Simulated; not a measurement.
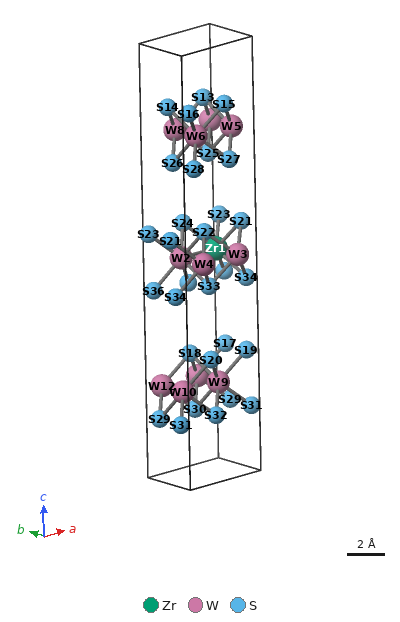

Figure 1. The structure as given in the input (ball-and-stick view of the cell of the calculation, with the vacuum cut short, seen slightly off an axis; atoms are numbered from 1 in the order of the input). An atom can appear more than once, as a periodic image.

**ZrW11S24: one change and its effect**

System: ZrW11S24 (defect cell, 36 atoms in the cell, total charge −1).
Method of run A: DFT PBE, scalar-relativistic, plane waves, PAW, spin-polarised.

The structure derives from a Materials Project entry. Text and figures count atoms from 1; the logs count them from 0 in places.

## The input, run A
```yaml
crystal:
  lattice:
    - [-3.182954, -5.513038, 0.0]
    - [3.182954, -5.513038, 0.0]
    - [-1.591477, -2.756519, 28.532218]
  atoms:
    - { symbol: Zr, position: [0.8266699579, 0.6722240356, 0.6598035509], spin: 0.2 }
    - { symbol: W, position: [0.341140353, 0.6796411153, 0.6598165017] }
    - { symbol: W, position: [0.8344290102, 0.1683523225, 0.6598084475] }
    - { symbol: W, position: [0.340707204, 0.1498718397, 0.6598206131] }
    - { symbol: W, position: [0.881325313, 0.3339323205, 0.9029857576] }
    - { symbol: W, position: [0.3813325005, 0.3339376122, 0.9029806159] }
    - { symbol: W, position: [0.8813269118, 0.833948467, 0.9029849395] }
    - { symbol: W, position: [0.3813320774, 0.833936428, 0.9029858185] }
    - { symbol: W, position: [0.6245997863, 0.3339219696, 0.4165395088] }
    - { symbol: W, position: [0.1245966574, 0.3339171644, 0.4165355254] }
    - { symbol: W, position: [0.6246038753, 0.8339212034, 0.4165351904] }
    - { symbol: W, position: [0.1245975766, 0.8339333127, 0.416536086] }
    - { symbol: S, position: [0.6871606848, 0.667271096, 0.9580002743] }
    - { symbol: S, position: [0.1871523817, 0.6672737278, 0.9580003771] }
    - { symbol: S, position: [0.6871516673, 0.1672718501, 0.9580015819] }
    - { symbol: S, position: [0.187152933, 0.1672704089, 0.9580007441] }
    - { symbol: S, position: [0.9304727857, 0.6672401008, 0.4715260479] }
    - { symbol: S, position: [0.4304094389, 0.6673112655, 0.4715167818] }
    - { symbol: S, position: [0.9304945311, 0.1672308081, 0.4715211284] }
    - { symbol: S, position: [0.4304070831, 0.1672352983, 0.4715160775] }
    - { symbol: S, position: [0.9833484198, 0.3200959817, 0.7156319248], spin: 0.2 }
    - { symbol: S, position: [0.4681938402, 0.3377932529, 0.7134586888] }
    - { symbol: S, position: [0.9835071288, 0.839386528, 0.7156134413], spin: 0.2 }
    - { symbol: S, position: [0.4675390006, 0.8368627012, 0.7190804381], spin: 0.2 }
    - { symbol: S, position: [0.7421928401, 0.6672542136, 0.8479951413] }
    - { symbol: S, position: [0.2421175055, 0.6673293972, 0.8480042692] }
    - { symbol: S, position: [0.7422114623, 0.167245205, 0.8479997363] }
    - { symbol: S, position: [0.2421142054, 0.1672499309, 0.8480050325] }
    - { symbol: S, position: [0.9854467971, 0.6672556239, 0.3615210588] }
    - { symbol: S, position: [0.4854381208, 0.6672598205, 0.3615207086] }
    - { symbol: S, position: [0.9854409391, 0.1672562357, 0.3615194219] }
    - { symbol: S, position: [0.4854381698, 0.1672546945, 0.3615204407] }
    - { symbol: S, position: [0.5217575473, 0.3378280139, 0.606183567] }
    - { symbol: S, position: [0.0392031594, 0.3200337469, 0.6039877649], spin: 0.2 }
    - { symbol: S, position: [0.5267319154, 0.8369072482, 0.6005466088], spin: 0.2 }
    - { symbol: S, position: [0.039342514, 0.8394124776, 0.6039991466], spin: 0.2 }
magnetization:
  spin_polarized: true
total_charge: -1
basis:
  ecutwfc: 420
  fft_grid_basis: typed
kpoints:
  mp_grid: { grid: [2, 2, 2] }
hamiltonian:
  xc: pbe
  pseudopotentials: { kind: paw }
scf:
  occupations: { method: gaussian, width: 0.05 }
output:
  forces: true
  stress: false
  eigenvalues: true
  bader: true
  write_density: true
  volumetric_format: npy
  populations: true
```

Launched with:
```bash
dft run input.yaml --threads 4 --pin off --max-ram 10240MiB --backend cpu --events-out ev --progress --plain --runs-dir out
```

Hardware: 4 threads of Intel Xeon (Granite Rapids), 32 GiB of memory available, shared host.

## Output, shortened to warnings, some set-up lines, iterations and results (run A)
```
Basis set: ecut = 420 eV, 19635 PW (Γ), exchange–correlation on 90×90×384 points (8 copies of the dense FFT grid, shifted against one another)
Symmetry: 1 space group operations
k-points: 8
[...]
SCF iter   1: F=—  HF=-140091.194650 eV  |F-HF|=—  |Δ(HF+E_count)|=         —  Δρ=2.10e-2 (↑2.02e-2 ↓2.10e-2)  dr2=3.27e1  dr2_m=4.03e-2  M=0.189 μB ∫|m|=0.250 μB  β_m=0.30  …
SCF iter   2: F=—  HF=-140089.149159 eV  |F-HF|=—  |Δ(HF+E_count)|=    2.05e0  Δρ=1.10e-2 (↑1.06e-2 ↓1.10e-2)  dr2=8.46e0  dr2_m=1.89e-2  M=0.293 μB ∫|m|=0.314 μB  β_m=0.32  …
SCF iter   3: F=—  HF=-140090.825043 eV  |F-HF|=—  |Δ(HF+E_count)|=    1.68e0  Δρ=8.40e-3 (↑8.40e-3 ↓8.20e-3)  dr2=2.02e1  dr2_m=1.44e-2  M=0.007 μB ∫|m|=0.089 μB  β_m=0.26  …
SCF iter   4: F=—  HF=-140090.144160 eV  |F-HF|=—  |Δ(HF+E_count)|=   6.81e-1  Δρ=5.31e-3 (↑5.31e-3 ↓5.30e-3)  dr2=1.34e0  dr2_m=6.24e-3  M=0.125 μB ∫|m|=0.159 μB  β_m=0.53  …
SCF iter   5: F=—  HF=-140090.557979 eV  |F-HF|=—  |Δ(HF+E_count)|=   4.14e-1  Δρ=1.63e-3 (↑1.63e-3 ↓1.38e-3)  dr2=2.68e-1  dr2_m=5.30e-4  M=0.164 μB ∫|m|=0.195 μB  β_m=0.54  …
[... 10 lines ...]
SCF iter  16: F=—  HF=-140090.539903 eV  |F-HF|=—  |Δ(HF+E_count)|=   1.38e-7  Δρ=1.27e-6 (↑1.27e-6 ↓9.98e-7)  dr2=1.17e-7  dr2_m=8.33e-9  M=0.576 μB ∫|m|=0.726 μB  β_m=0.75  …
SCF iter  17: F=—  HF=-140090.539903 eV  |F-HF|=—  |Δ(HF+E_count)|=   3.05e-8  Δρ=6.45e-7 (↑6.05e-7 ↓6.45e-7)  dr2=2.46e-8  dr2_m=2.61e-9  M=0.576 μB ∫|m|=0.726 μB  β_m=0.71  …
SCF iter  18: F=—  HF=-140090.539903 eV  |F-HF|=—  |Δ(HF+E_count)|=   2.42e-9  Δρ=2.68e-7 (↑2.38e-7 ↓2.68e-7)  dr2=3.43e-9  dr2_m=4.84e-10  M=0.576 μB ∫|m|=0.726 μB  β_m=0.81 …
SCF iter  19: F=-140090.539903 eV  HF=-140090.539903 eV  |F-HF|=8.88e-9  |Δ(HF+E_count)|=   4.22e-9  Δρ=9.25e-8 (↑9.25e-8 ↓7.72e-8)  dr2=5.00e-10  dr2_m=4.31e-11  M=0.576 μB …
SCF 1 converged in 19 iterations: F = -140090.539903 eV  dr2 = 5.00e-10
SCF converged after 19 iterations
Magnetization: 0.5758 μB (155.7879 up, 155.2121 down)
Absolute magnetization: 0.7267 μB (∫|ρ↑−ρ↓|, with the PAW one-centre terms)
Spin contamination: 0.0505 ħ² per cell (⟨S²⟩ above its minimum at these occupations)
Per-site moments (μB) at R_I (Å): [(0.04023761392787439, 1.023777044070374), (0.09658168179495102, 0.9968601303787211), (0.039863276505650067, 0.9954696941518564), (0.09626054807772136, 0.9965037535095638), (-0.0014818395367240608, 0.9966164823703426), (-0.0024612574465837297, 0.9967419204729774), …
Free energy (F): -140090.539903 eV
Harris-Foulkes:  -140090.539903 eV  (|F-HF|=8.88e-9)
Internal energy: -140090.527099 eV  (E = F + TS)
E sigma→0 (E₀):  -140090.533501 eV
Entropy (-TS):   -0.012804 eV (-0.356 meV/atom)
Fermi energy:    7.160584 eV
--- Per-component energies (eV) ---
  E_band       = -3790.581975
  E_kinetic    = 7892.687624
  E_local      = -129173.026425  (includes V_loc(G=0)·N_el)
  E_nonlocal   = 768.333929
  E_hartree    = 61621.143058
  E_xc         = -5449.613062
  E_vxc        = -4944.002105  (∫ρ·V_xc dr)
  E_paw        = -111549.742579  (= ΣΔE_a)
  E_vpaw       = -1576.864263  (= ΣTr[D̂ρ^β])
  E_aug_tail   = -0.000626  (compensation charges beyond the density's cutoff)
  E_ewald      = 35799.690981
  E_smearing   = -0.012804  (= −TS)
  E_closure    = -0.000000  (closes the sum)
[...]
```

Run B used a changed input.

## The two runs side by side

| quantity | run A | run B |
| --- | --- | --- |
| outcome | converged | converged |
| free energy per atom (eV) | −3891.4039 | −3891.5800 |
| gap on the mesh (eV) | 0.00 | 0.22 |
| net moment of the cell (μB) | 0.58 | 0.00 |
| absolute moment of the cell (μB) | 0.73 | 0.00 |
| largest force (eV/Å) | 0.900 | 0.035 |
| SCF iterations | 19 | 16 |
| irreducible k-points | 8 | 8 |
| plane waves at Γ | 19635 | 19635 |
| wall time (shared host) | 2.2 min | 2 min |

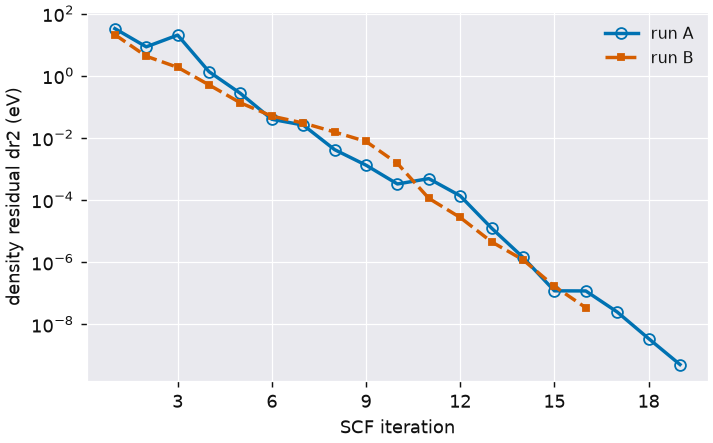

Figure 2. Convergence of the two runs: density residual dr2 against the SCF iteration. Run A takes 19 iterations in all, and run B takes 16.

What was changed in the input?

The change (lines with − go, lines with + come):
```diff
-total_charge: -1
```

The total energies belong to different systems, so their difference says nothing on which is more stable or more accurate. A gap of 0.22 eV opens on the mesh, where run A has none. The net moment of the cell goes from 0.58 to 0.00 μB. The largest force goes from 0.900 to 0.035 eV/Å. A charged cell is computed with a uniform neutralising background, so its energy and pressure depend on the cell and aren't those of a real crystal. The SCF takes 16 iterations against 19.

## Output, shortened to warnings, some set-up lines, iterations and results (run B)
```
WARN: the starting moments were not kept: the SCF closed with an absolute magnetisation of 6.4e-5 μB, where they sum to 1.4 μB in size (7 sites). That is at most 0.1 of that sum. Measured as dr2_m measures the in/out step, that magnetisation stands 1.5e-10 eV from none, at or under the dr2_threshold of 1.0e-7 eV: it is no larger than a step whose dr2_m would equal this threshold. The system may …
Basis set: ecut = 420 eV, 19635 PW (Γ), exchange–correlation on 90×90×384 points (8 copies of the dense FFT grid, shifted against one another)
Symmetry: 1 space group operations
k-points: 8
[...]
SCF iter   1: F=—  HF=-140097.591212 eV  |F-HF|=—  |Δ(HF+E_count)|=         —  Δρ=1.90e-2 (↑1.83e-2 ↓1.90e-2)  dr2=2.09e1  dr2_m=4.43e-2  M=0.083 μB ∫|m|=0.140 μB  β_m=0.30  …
SCF iter   2: F=—  HF=-140095.409378 eV  |F-HF|=—  |Δ(HF+E_count)|=    2.18e0  Δρ=1.09e-2 (↑1.05e-2 ↓1.09e-2)  dr2=4.22e0  dr2_m=2.32e-2  M=0.044 μB ∫|m|=0.101 μB  β_m=0.42  …
SCF iter   3: F=—  HF=-140096.489000 eV  |F-HF|=—  |Δ(HF+E_count)|=    1.08e0  Δρ=4.85e-3 (↑4.68e-3 ↓4.85e-3)  dr2=1.85e0  dr2_m=4.16e-3  M=0.061 μB ∫|m|=0.085 μB  β_m=0.58  …
SCF iter   4: F=—  HF=-140096.817183 eV  |F-HF|=—  |Δ(HF+E_count)|=   3.28e-1  Δρ=2.78e-3 (↑2.71e-3 ↓2.78e-3)  dr2=5.04e-1  dr2_m=1.13e-3  M=0.000 μB ∫|m|=0.031 μB  β_m=0.68  …
SCF iter   5: F=—  HF=-140096.895522 eV  |F-HF|=—  |Δ(HF+E_count)|=   7.83e-2  Δρ=1.22e-3 (↑1.22e-3 ↓1.18e-3)  dr2=1.33e-1  dr2_m=1.50e-4  M=0.000 μB ∫|m|=0.014 μB  β_m=0.63  …
[... 7 lines ...]
SCF iter  13: F=—  HF=-140096.878738 eV  |F-HF|=—  |Δ(HF+E_count)|=   3.28e-6  Δρ=5.93e-6 (↑5.93e-6 ↓5.82e-6)  dr2=4.45e-6  dr2_m=2.27e-9  M=0.000 μB ∫|m|=0.000 μB  β_m=0.67  …
SCF iter  14: F=—  HF=-140096.878738 eV  |F-HF|=—  |Δ(HF+E_count)|=   1.09e-7  Δρ=2.87e-6 (↑2.87e-6 ↓2.78e-6)  dr2=1.18e-6  dr2_m=7.88e-10  M=0.000 μB ∫|m|=0.000 μB  β_m=0.60 …
SCF iter  15: F=—  HF=-140096.878738 eV  |F-HF|=—  |Δ(HF+E_count)|=   7.92e-9  Δρ=1.21e-6 (↑1.11e-6 ↓1.21e-6)  dr2=1.65e-7  dr2_m=2.67e-10  M=0.000 μB ∫|m|=0.000 μB  β_m=0.61 …
SCF iter  16: F=-140096.878738 eV  HF=-140096.878738 eV  |F-HF|=6.17e-9  |Δ(HF+E_count)|=   4.79e-8  Δρ=6.29e-7 (↑6.29e-7 ↓5.56e-7)  dr2=3.38e-8  dr2_m=1.04e-10  M=0.000 μB …
SCF 1 converged in 16 iterations: F = -140096.878738 eV  dr2 = 3.38e-8
WARN: the starting moments were not kept: the SCF closed with an absolute magnetisation of 6.4e-5 μB, where they sum to 1.4 μB in size (7 sites). That is at most 0.1 of that sum. Measured as dr2_m measures the in/out step, that magnetisation stands 1.5e-10 eV from none, at or under the …
SCF converged after 16 iterations
Magnetization: 0.0000 μB (155.0000 up, 155.0000 down)
Absolute magnetization: 0.0001 μB (∫|ρ↑−ρ↓|, with the PAW one-centre terms)
Spin contamination: 0.0000 ħ² per cell (⟨S²⟩ above its minimum at these occupations)
[...]
```

For both runs: Spin–orbit coupling is left out, which matters for W. The k-point mesh may be coarse for a cell of this size, so the results may not be converged. For run A: The cell is charged and computed with a neutralising background, so its energy and pressure depend on the cell and aren't those of a real crystal. For run B: Warnings: starting moments were lost or changed. The mesh needn't hold the band edges, so the true gap of this method can differ.
